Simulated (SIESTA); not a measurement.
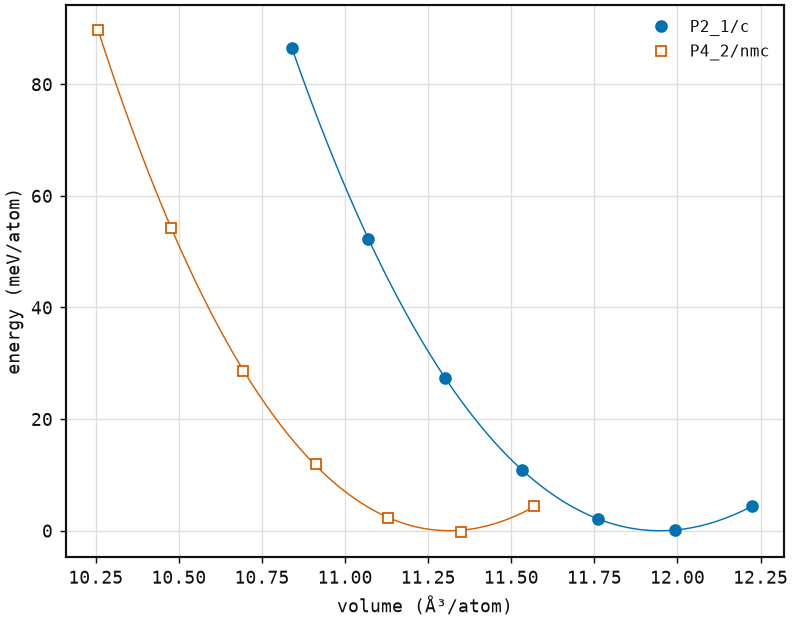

Method: DFT in numerical atomic orbitals with pseudopotentials, no spin polarisation; energies at scaled volumes of the given cell, shape and fractions fixed, counted from the fit's minimum, third-order Birch-Murnaghan fit (SIESTA 5.4.2). Level: PBE.

```csv
setting,value
occupations,Fermi–Dirac
smearing width,0.05 eV
```

Caption: Energy against volume, with one curve for each structure, for HfO₂. Each energy curve has its own zero, so the curves don't rank the structures.

Settings that differ: P2_1/c: k mesh 5×5×5, potentials PseudoDojo-0.4-standard,-converted-to PSML,-two-zetas-on-semicore-shells; P4_2/nmc: k mesh 6×6×4, potentials SG15-1.2,-converted-to-PSML,-two-zetas-o semicore-shells-or-PseudoDojo-by-element.

The fitted equilibrium volumes, smallest first, are P4_2/nmc 11.313, P2_1/c 11.947 Å³/atom. The fitted bulk moduli, smallest first, are P2_1/c 227.9, P4_2/nmc 247.3 GPa.

Limits of the calculation: mulliken charges mean little with such far-reaching orbitals (P2_1/c); short basis over semicore shells (P2_1/c); the atomic fractions, and in a volume scan the shape, are frozen while scaling, which makes layered, chain and framework solids too stiff.
